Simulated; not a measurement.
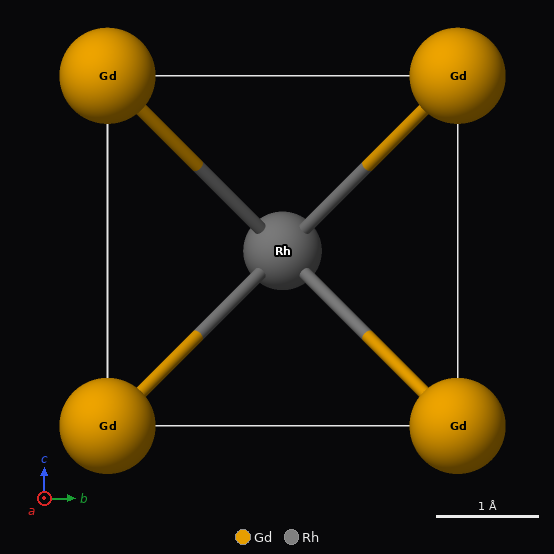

Crystal structure, ball-and-stick style, seen along the a axis. The parallelepiped is the conventional unit cell.

The lattice constants are a = 3.45 Å, b = 3.45 Å, c = 3.45 Å, α = 90.00°, β = 90.00°, γ = 90.00°.

The composition is GdRh.

How is Rh coordinated?

Eight Gd in a cubic arrangement at about 3.0 Å.

How do the bonded atoms link up through the crystal?

The bonds build a three-dimensional framework.

It goes back to a structure listed in the Materials Project. Earlier steps of the study may have refined or changed the cell and positions. The program was used for an electronic-structure calculation on it.

Time and hardware: the PBE single point behind this (2 atoms in its input) took 4.9 s of wall time on one thread of Arm Neoverse V2, with a peak memory of 0.31 GiB. The host was shared, and the program was a development build.
